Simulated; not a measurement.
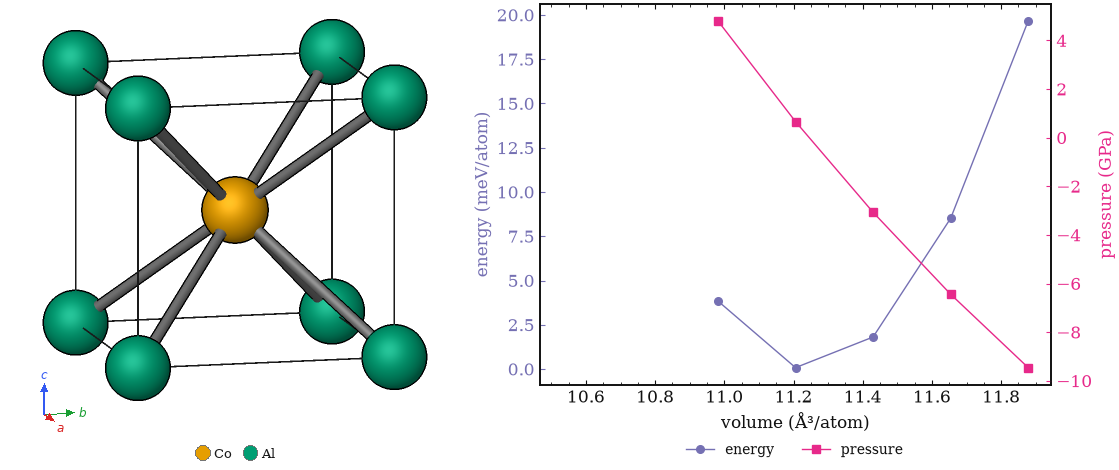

Plotted: energy and pressure against volume for AlCo, space group Pm-3m (No. 221). The conventional cell is drawn beside the plot.

Structure:
```yaml
crystal:
  lattice:
    - [2.81940, 0.00000, 0.00000]
    - [0.00000, 2.81940, 0.00000]
    - [0.00000, 0.00000, 2.81940]
  atoms:
    - { symbol: Co, position: [0.50000, 0.50000, 0.50000] }
    - { symbol: Al, position: [0.00000, 0.00000, 0.00000] }
```

Calculation: plane-wave DFT, collinear spins; energies at scaled volumes of the given cell, shape and fractions fixed, counted from the fit's minimum, third-order Birch-Murnaghan fit. Level: PBEsol, collinear spin.

- k mesh: 9×9×9
- occupations: Fermi–Dirac
- smearing width: 0.05 eV
- potentials: built-in PAW
- wave cutoff: 420 eV
- density cutoff: 1680 eV

The points at volume 10.53 Å³/atom and 10.76 Å³/atom are left out of the plot. What values does the calculation give there?

```tsv
volume (Å³/atom)	energy (meV/atom)	pressure (GPa)
10.53	30.38	14.52
10.76	13.71	9.40
```

Time and hardware: the PBEsol equation of state behind this (2 atoms in its input) took 17 s (wall time) on 2 threads of AMD EPYC (Zen 3). The host was shared, and the program was a development build.
